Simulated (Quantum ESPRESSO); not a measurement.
## Single-point calculation, with input and output: CaS

CaS (Fm-3m, 2 atoms in the cell), computed with Kohn-Sham DFT of a periodic cell, PBE, SSSP 1.3 efficiency PBE, no spin polarisation (Quantum ESPRESSO 7.5).

The structure derives from an entry of the Crystallography Open Database. The volume is scaled by 1.02.

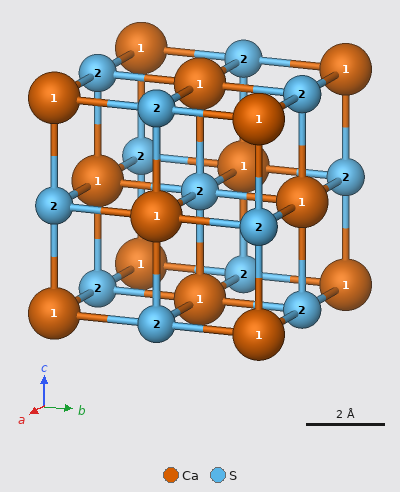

Figure 1. The structure as given in the input (ball-and-stick view of the cell 4 times as large as that of the calculation, set on its symmetry axes, seen slightly off an axis; atoms are numbered from 1 in the order of the input).

### Input
```
&CONTROL
  calculation = 'scf'
  prefix = 'pwscf'
  outdir = './tmp'
  pseudo_dir = './pseudo'
  tprnfor = .true.
  tstress = .true.
  disk_io = 'nowf'
/
&SYSTEM
  ibrav = 0
  nat = 2
  ntyp = 2
  ecutwfc = 55
  ecutrho = 440
  nbnd = 14
  occupations = 'smearing'
  smearing = 'fd'
  degauss = 0.00367493
/
&ELECTRONS
  conv_thr = 4d-10
  electron_maxstep = 120
  mixing_beta = 0.5
/
ATOMIC_SPECIES
Ca    40.0780 Ca_pbe_v1.uspp.F.UPF
S     32.0600 s_pbe_v1.4.uspp.F.UPF
CELL_PARAMETERS angstrom
   0.0000000000    2.8618283633    2.8618283633
   2.8618283633    0.0000000000    2.8618283633
   2.8618283633    2.8618283633    0.0000000000
ATOMIC_POSITIONS crystal
Ca     0.0000000000    0.0000000000    0.0000000000
S      0.5000000000    0.5000000000    0.5000000000
K_POINTS automatic
8 8 8 0 0 0
```

Machine: 1 thread of Arm Neoverse V1, 24 GiB of memory available, shared host.

Launch command:
```bash
OMP_NUM_THREADS=1 pw.x -in pw.in > pw.out
```

### The program's output
```
This program is part of the open-source Quantum ESPRESSO suite
     for quantum simulation of materials; please cite
         "P. Giannozzi et al., J. Phys.:Condens. Matter 21 395502 (2009);
         "P. Giannozzi et al., J. Phys.:Condens. Matter 29 465901 (2017);
         "P. Giannozzi et al., J. Chem. Phys. 152 154105 (2020);
          URL
     in publications or presentations arising from this work. More details at

     Message from routine setup:
     using ibrav=0 with symmetry is DISCOURAGED, use correct ibrav instead

     G-vector sticks info
     --------------------
     sticks:   dense  smooth     PW     G-vecs:    dense   smooth      PW
     Sum        1777     889    265                49229    17453    2891

     Using Slab Decomposition

     bravais-lattice index     =            0
     lattice parameter (alat)  =       7.6482  a.u.
     unit-cell volume          =     316.3424 (a.u.)^3
     number of atoms/cell      =            2
     number of atomic types    =            2
     number of electrons       =        16.00
     number of Kohn-Sham states=           14
     kinetic-energy cutoff     =      55.0000  Ry
     charge density cutoff     =     440.0000  Ry
     scf convergence threshold =      4.0E-10
     mixing beta               =       0.5000
     number of iterations used =            8  plain     mixing
     Exchange-correlation=  SLA  PW   PBX  PBC
                           (   1   4   3   4   0   0   0)

     celldm(1)=   7.648169  celldm(2)=   0.000000  celldm(3)=   0.000000
     celldm(4)=   0.000000  celldm(5)=   0.000000  celldm(6)=   0.000000

     crystal axes: (cart. coord. in units of alat)
               a(1) = (   0.000000   0.707107   0.707107 )
               a(2) = (   0.707107   0.000000   0.707107 )
               a(3) = (   0.707107   0.707107   0.000000 )

     reciprocal axes: (cart. coord. in units 2 pi/alat)
               b(1) = ( -0.707107  0.707107  0.707107 )
               b(2) = (  0.707107 -0.707107  0.707107 )
               b(3) = (  0.707107  0.707107 -0.707107 )

     PseudoPot. # 1 for Ca read from file:
     Ca_pbe_v1.uspp.F.UPF
     Pseudo is Ultrasoft + core correction, Zval = 10.0
     Generated by new atomic code, or converted to UPF format
     Using radial grid of  845 points,  6 beta functions with:
                l(1) =   0
                l(2) =   0
                l(3) =   1
                l(4) =   1
                l(5) =   2
                l(6) =   2
     Q(r) pseudized with  8 coefficients,  rinner =    1.500   1.500   1.500
                                                       1.500   1.500

     PseudoPot. # 2 for S  read from file:
     s_pbe_v1.4.uspp.F.UPF
     Pseudo is Ultrasoft + core correction, Zval =  6.0
     Generated by new atomic code, or converted to UPF format
     Using radial grid of  907 points,  6 beta functions with:
                l(1) =   0
                l(2) =   0
                l(3) =   1
                l(4) =   1
                l(5) =   2
                l(6) =   2
     Q(r) pseudized with  8 coefficients,  rinner =    1.300   1.300   1.300
                                                       1.300   1.300

     atomic species   valence    mass     pseudopotential
     Ca               10.00    40.07800     Ca( 1.00)
     S                 6.00    32.06000     S ( 1.00)

     48 Sym. Ops., with inversion, found

   Cartesian axes

     site n.     atom                  positions (alat units)
         1        Ca     tau(   1) = (   0.0000000   0.0000000   0.0000000  )
         2        S      tau(   2) = (   0.7071068   0.7071068   0.7071068  )

     number of k points=    29  Fermi-Dirac smearing, width (Ry)=  0.0037
                       cart. coord. in units 2pi/alat
        k(    1) = (   0.0000000   0.0000000   0.0000000), wk =   0.0039062
        k(    2) = (   0.0883883   0.0883883  -0.0883883), wk =   0.0312500
        k(    3) = (   0.1767767   0.1767767  -0.1767767), wk =   0.0312500
        k(    4) = (   0.2651650   0.2651650  -0.2651650), wk =   0.0312500
        k(    5) = (  -0.3535534  -0.3535534   0.3535534), wk =   0.0156250
        k(    6) = (   0.1767767   0.0000000   0.0000000), wk =   0.0234375
        k(    7) = (   0.2651650   0.0883883  -0.0883883), wk =   0.0937500
        k(    8) = (   0.3535534   0.1767767  -0.1767767), wk =   0.0937500
        k(    9) = (  -0.2651650  -0.4419417   0.4419417), wk =   0.0937500
        k(   10) = (  -0.1767767  -0.3535534   0.3535534), wk =   0.0937500
        k(   11) = (  -0.0883883  -0.2651650   0.2651650), wk =   0.0937500
        k(   12) = (   0.0000000  -0.1767767   0.1767767), wk =   0.0468750
        k(   13) = (   0.3535534   0.0000000   0.0000000), wk =   0.0234375
        k(   14) = (   0.4419417   0.0883883  -0.0883883), wk =   0.0937500
        k(   15) = (  -0.1767767  -0.5303301   0.5303301), wk =   0.0937500
        k(   16) = (  -0.0883883  -0.4419417   0.4419417), wk =   0.0937500
        k(   17) = (   0.0000000  -0.3535534   0.3535534), wk =   0.0468750
        k(   18) = (   0.5303301  -0.0000000   0.0000000), wk =   0.0234375
        k(   19) = (  -0.0883883  -0.6187184   0.6187184), wk =   0.0937500
        k(   20) = (   0.0000000  -0.5303301   0.5303301), wk =   0.0468750
        k(   21) = (  -0.7071068   0.0000000   0.0000000), wk =   0.0117188
        k(   22) = (   0.3535534   0.1767767   0.0000000), wk =   0.0937500
        k(   23) = (  -0.2651650  -0.4419417   0.6187184), wk =   0.1875000
        k(   24) = (  -0.1767767  -0.3535534   0.5303301), wk =   0.0937500
        k(   25) = (  -0.1767767  -0.5303301   0.7071068), wk =   0.0937500
        k(   26) = (  -0.0883883  -0.4419417   0.6187184), wk =   0.1875000
        k(   27) = (   0.0000000  -0.3535534   0.5303301), wk =   0.0937500
        k(   28) = (  -0.7071068   0.1767767  -0.0000000), wk =   0.0468750
        k(   29) = (  -0.7071068   0.3535534   0.0000000), wk =   0.0234375

     Dense  grid:    49229 G-vectors     FFT dimensions: (  54,  54,  54)

     Smooth grid:    17453 G-vectors     FFT dimensions: (  40,  40,  40)

     Check: negative core charge=   -0.000001

     Initial potential from superposition of free atoms

     starting charge      15.9945, renormalised to      16.0000
     Starting wfcs are   14 randomized atomic wfcs

     Self-consistent Calculation

     iteration #  1     ecut=    55.00 Ry     beta= 0.50
     Davidson diagonalization with overlap
     ethr =  1.00E-02,  avg # of iterations =  3.6

     Threshold (ethr) on eigenvalues was too large:
     Diagonalizing with lowered threshold

     Davidson diagonalization with overlap
     ethr =  5.02E-04,  avg # of iterations =  2.0

     total energy              =     -99.32376068 Ry
     estimated scf accuracy    <       0.07680665 Ry

     iteration #  2     ecut=    55.00 Ry     beta= 0.50
     Davidson diagonalization with overlap
     ethr =  4.80E-04,  avg # of iterations =  2.2

     total energy              =     -99.34066614 Ry
     estimated scf accuracy    <       0.00619113 Ry

     iteration #  3     ecut=    55.00 Ry     beta= 0.50
     Davidson diagonalization with overlap
     ethr =  3.87E-05,  avg # of iterations =  3.1

     total energy              =     -99.34200277 Ry
     estimated scf accuracy    <       0.00113349 Ry

     iteration #  4     ecut=    55.00 Ry     beta= 0.50
     Davidson diagonalization with overlap
     ethr =  7.08E-06,  avg # of iterations =  2.4

     total energy              =     -99.34208879 Ry
     estimated scf accuracy    <       0.00006569 Ry

     iteration #  5     ecut=    55.00 Ry     beta= 0.50
     Davidson diagonalization with overlap
     ethr =  4.11E-07,  avg # of iterations =  2.9

     total energy              =     -99.34210114 Ry
     estimated scf accuracy    <       0.00000067 Ry

     iteration #  6     ecut=    55.00 Ry     beta= 0.50
     Davidson diagonalization with overlap
     ethr =  4.17E-09,  avg # of iterations =  4.4

     total energy              =     -99.34210236 Ry
     estimated scf accuracy    <       0.00000080 Ry

     iteration #  7     ecut=    55.00 Ry     beta= 0.50
     Davidson diagonalization with overlap
     ethr =  4.17E-09,  avg # of iterations =  1.9

     total energy              =     -99.34210238 Ry
     estimated scf accuracy    <       0.00000009 Ry

     iteration #  8     ecut=    55.00 Ry     beta= 0.50
     Davidson diagonalization with overlap
     ethr =  5.58E-10,  avg # of iterations =  2.0

     total energy              =     -99.34210241 Ry
     estimated scf accuracy    <       0.00000002 Ry

     iteration #  9     ecut=    55.00 Ry     beta= 0.50
     Davidson diagonalization with overlap
     ethr =  1.17E-10,  avg # of iterations =  2.0

     total energy              =     -99.34210241 Ry
     estimated scf accuracy    <          4.8E-10 Ry

     iteration # 10     ecut=    55.00 Ry     beta= 0.50
     Davidson diagonalization with overlap
     ethr =  3.00E-12,  avg # of iterations =  2.9

     End of self-consistent calculation

          k = 0.0000 0.0000 0.0000 (  2109 PWs)   bands (ev):

   -33.3997 -14.3725 -14.3725 -14.3725  -5.3969   5.8732   5.8732   5.8732
     9.9333  10.0410  10.0410  10.0410  10.6170  10.6170

          k = 0.0884 0.0884-0.0884 (  2157 PWs)   bands (ev):

   -33.3982 -14.3958 -14.3743 -14.3743  -5.2939   5.2243   5.6566   5.6566
    10.0196  10.2638  10.2638  10.7114  11.0121  11.0121

          k = 0.1768 0.1768-0.1768 (  2172 PWs)   bands (ev):

   -33.3945 -14.4510 -14.3787 -14.3787  -5.0325   4.0824   5.2277   5.2277
    10.1448  10.8290  10.8290  11.9987  11.9987  12.0386

          k = 0.2652 0.2652-0.2652 (  2174 PWs)   bands (ev):

   -33.3908 -14.5049 -14.3830 -14.3830  -4.7487   3.1802   4.8806   4.8806
    10.5685  11.5779  11.5779  12.3895  13.1350  13.1350

          k =-0.3536-0.3536 0.3536 (  2186 PWs)   bands (ev):

   -33.3893 -14.5268 -14.3848 -14.3848  -4.6227   2.8400   4.7529   4.7529
    11.0577  11.8838  12.0200  12.0200  13.9174  13.9174

          k = 0.1768 0.0000 0.0000 (  2153 PWs)   bands (ev):

   -33.3977 -14.3944 -14.3791 -14.3791  -5.2665   4.9977   5.6784   5.6784
     9.6895  10.3943  10.5871  10.5871  10.7255  11.7813

          k = 0.2652 0.0884-0.0884 (  2174 PWs)   bands (ev):

   -33.3947 -14.4340 -14.3856 -14.3827  -5.0762   4.2379   5.2896   5.3886
     9.6457  10.8344  11.0004  11.3530  11.3706  12.9698

          k = 0.3536 0.1768-0.1768 (  2162 PWs)   bands (ev):

   -33.3910 -14.4845 -14.3900 -14.3890  -4.8197   3.4755   4.8332   5.0278
    10.0153  11.5532  11.6929  12.2173  12.2470  13.6454

          k =-0.2652-0.4419 0.4419 (  2180 PWs)   bands (ev):

   -33.3888 -14.5146 -14.3963 -14.3897  -4.6483   3.0341   4.6168   4.7966
    10.7057  11.8631  12.0913  12.2683  13.1706  13.8339

          k =-0.1768-0.3536 0.3536 (  2172 PWs)   bands (ev):

   -33.3893 -14.5080 -14.3999 -14.3849  -4.6805   3.1179   4.6855   4.7820
    10.8196  11.6239  11.8587  12.3886  12.7778  13.9083

          k =-0.0884-0.2652 0.2652 (  2173 PWs)   bands (ev):

   -33.3923 -14.4693 -14.3966 -14.3784  -4.8932   3.6997   4.9893   5.0060
    10.3713  10.9157  11.4740  11.6415  12.6751  13.0789

          k = 0.0000-0.1768 0.1768 (  2153 PWs)   bands (ev):

   -33.3959 -14.4226 -14.3862 -14.3740  -5.1449   4.5384   5.3433   5.4433
    10.1755  10.4008  10.6600  10.8827  11.8984  11.9343

          k = 0.3536 0.0000 0.0000 (  2181 PWs)   bands (ev):

   -33.3928 -14.4396 -14.3951 -14.3951  -5.0024   3.9501   5.3517   5.3517
     9.0082  10.9952  11.0029  11.7283  11.7283  14.1705

          k = 0.4419 0.0884-0.0884 (  2172 PWs)   bands (ev):

   -33.3899 -14.4680 -14.4047 -14.4016  -4.8519   3.6395   4.9619   5.1416
     9.0640  11.4217  11.6467  12.2027  12.2227  14.2257

          k =-0.1768-0.5303 0.5303 (  2182 PWs)   bands (ev):

   -33.3876 -14.4882 -14.4203 -14.4014  -4.7085   3.4760   4.4408   4.9072
     9.6948  12.1100  12.2188  12.3571  12.5680  13.4212

          k =-0.0884-0.4419 0.4419 (  2182 PWs)   bands (ev):

   -33.3874 -14.4887 -14.4328 -14.3945  -4.6588   3.4155   4.2724   4.7790
    10.6856  11.5063  11.8870  12.2185  13.3233  13.6201

          k = 0.0000-0.3536 0.3536 (  2181 PWs)   bands (ev):

   -33.3893 -14.4804 -14.4236 -14.3850  -4.7367   3.4571   4.5574   4.8118
    10.9809  11.3200  11.4525  11.8697  12.9632  13.9015

          k = 0.5303-0.0000 0.0000 (  2161 PWs)   bands (ev):

   -33.3880 -14.4747 -14.4112 -14.4112  -4.8300   3.6048   5.1422   5.1422
     8.4680  11.3061  11.6681  12.4742  12.4742  13.2754

          k =-0.0884-0.6187 0.6187 (  2179 PWs)   bands (ev):

   -33.3865 -14.4805 -14.4252 -14.4130  -4.7669   3.6532   4.7479   5.0262
     8.7164  11.6647  12.2309  12.4386  12.5021  12.6563

          k = 0.0000-0.5303 0.5303 (  2171 PWs)   bands (ev):

   -33.3863 -14.4668 -14.4537 -14.4061  -4.6961   3.8697   4.0415   4.8754
     9.5614  12.1224  12.2296  12.2502  12.4025  13.2680

          k =-0.7071 0.0000 0.0000 (  2200 PWs)   bands (ev):

   -33.3860 -14.4865 -14.4179 -14.4179  -4.7906   3.6297   5.0783   5.0783
     8.2714  11.4408  11.8188  12.5693  12.5953  12.5953

          k = 0.3536 0.1768 0.0000 (  2170 PWs)   bands (ev):

   -33.3918 -14.4598 -14.4035 -14.3858  -4.9058   3.7687   5.0480   5.0482
     9.6871  11.1296  11.5559  11.7006  12.2006  13.8682

          k =-0.2652-0.4419 0.6187 (  2180 PWs)   bands (ev):

   -33.3888 -14.4868 -14.4157 -14.3926  -4.7282   3.4225   4.5971   4.8253
    10.1806  11.6789  11.9715  12.0946  12.7212  14.1719

          k =-0.1768-0.3536 0.5303 (  2204 PWs)   bands (ev):

   -33.3876 -14.4985 -14.4186 -14.3969  -4.6523   3.2937   4.4113   4.7386
    10.8315  11.1492  12.2559  12.5536  12.8364  13.7960

          k =-0.1768-0.5303 0.7071 (  2183 PWs)   bands (ev):

   -33.3877 -14.4766 -14.4207 -14.4084  -4.7633   3.6059   4.7835   4.8305
     9.2230  11.5398  12.1862  12.4315  12.4902  13.3232

          k =-0.0884-0.4419 0.6187 (  2192 PWs)   bands (ev):

   -33.3865 -14.4731 -14.4398 -14.4120  -4.6898   3.7440   4.2534   4.6937
     9.9355  11.5319  12.0294  12.4226  12.5133  13.9421

          k = 0.0000-0.3536 0.5303 (  2192 PWs)   bands (ev):

   -33.3869 -14.4734 -14.4438 -14.4033  -4.6744   3.6351   4.2306   4.6798
    10.8016  10.9264  11.8784  12.3195  12.8440  14.4795

          k =-0.7071 0.1768-0.0000 (  2174 PWs)   bands (ev):

   -33.3860 -14.4764 -14.4279 -14.4224  -4.7371   3.7514   4.6943   4.6979
     9.0544  11.6504  12.1333  12.3940  12.5993  12.8940

          k =-0.7071 0.3536 0.0000 (  2180 PWs)   bands (ev):

   -33.3860 -14.4521 -14.4521 -14.4269  -4.6823   4.1231   4.1231   4.3594
    10.6820  10.6820  11.8202  12.2297  12.6034  15.0579

     the Fermi energy is     7.0574 ev

!    total energy              =     -99.34210241 Ry
     estimated scf accuracy    <          2.9E-12 Ry
     smearing contrib. (-TS)   =      -0.00000000 Ry
     internal energy E=F+TS    =     -99.34210241 Ry

     The total energy is F=E-TS. E is the sum of the following terms:
     one-electron contribution =     -28.25729967 Ry
     hartree contribution      =      19.11255091 Ry
     xc contribution           =     -20.45815518 Ry
     ewald contribution        =     -69.73919847 Ry

     convergence has been achieved in  10 iterations

     Forces acting on atoms (cartesian axes, Ry/au):

     atom    1 type  1   force =     0.00000000   -0.00000000    0.00000000
     atom    2 type  2   force =    -0.00000000   -0.00000000    0.00000000

     Total force =     0.000000     Total SCF correction =     0.000000

     Computing stress (Cartesian axis) and pressure

          total   stress  (Ry/bohr**3)                   (kbar)     P=       -3.92
  -0.00002667   0.00000000   0.00000000           -3.92        0.00        0.00
   0.00000000  -0.00002667   0.00000000            0.00       -3.92        0.00
   0.00000000   0.00000000  -0.00002667            0.00        0.00       -3.92

=------------------------------------------------------------------------------=
   JOB DONE.
=------------------------------------------------------------------------------=
```

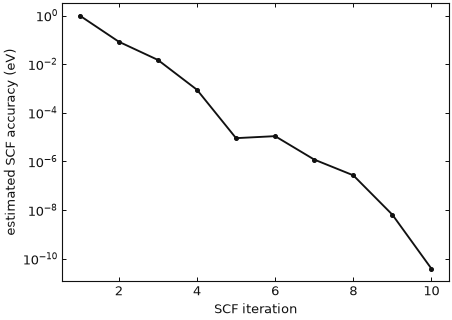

Figure 2. Convergence of the self-consistent field: estimated SCF accuracy against the iteration. The field takes 10 iterations in all.

### Results in brief

```tsv
quantity	value
outcome	converged
space group (tolerance 0.01 Å)	Fm-3m (225)
electrons treated	16
free energy	−1351.6182 eV
Fermi energy	7.057 eV
gap on the k-point mesh	2.40 eV
pressure	−0.39 GPa
largest force (length of the vector)	under 0.001 eV/Å
wall time	28 s
peak memory	0.21 GiB
```
